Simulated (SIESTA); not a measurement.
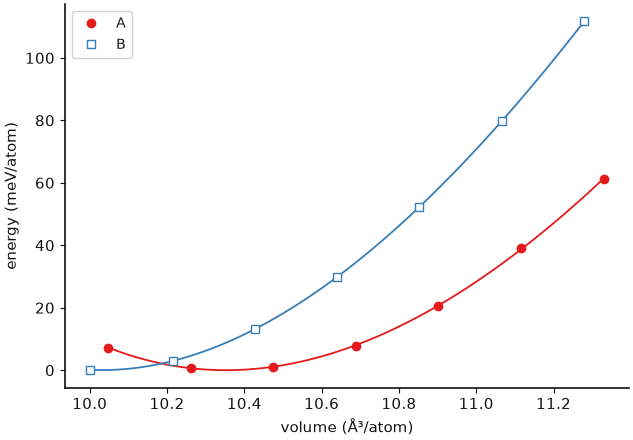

The figure shows the energy against volume, with one curve for each functional, for Co (space group P6_3/mmc). The labels are replaced by letters. In alphabetical order the cases are: LDA; PBEsol.

Method: DFT in numerical atomic orbitals with pseudopotentials, collinear spins; energies at scaled volumes of the given cell, shape and fractions fixed, counted from the fit's minimum, third-order Birch-Murnaghan fit (SIESTA 5.4.2). All runs: collinear spin.

occupations Fermi–Dirac; smearing width 0.05 eV; potentials PseudoDojo 0.4 standard, converted to PSML, two zetas on semicore shells.

Q: Which letter stands for which functional?

A: A: PBEsol; B: LDA.

Limits of the calculation: the fit and the printed pressures may not fully agree, or the minimum may lie near the end of the range (LDA); mulliken charges mean little with such far-reaching orbitals; short basis over semicore shells; the atomic fractions, and in a volume scan the shape, are frozen while scaling, which makes layered, chain and framework solids too stiff.

Wall-clock times: LDA equation of state (2 atoms), 5.4 min on one thread of Intel Xeon 6975P-C (Granite Rapids); PBEsol equation of state (4 atoms), 23 min on one thread of AMD EPYC 7R43 (Zen 3). This isn't a like-for-like benchmark. The hosts were shared, so the times are rough.
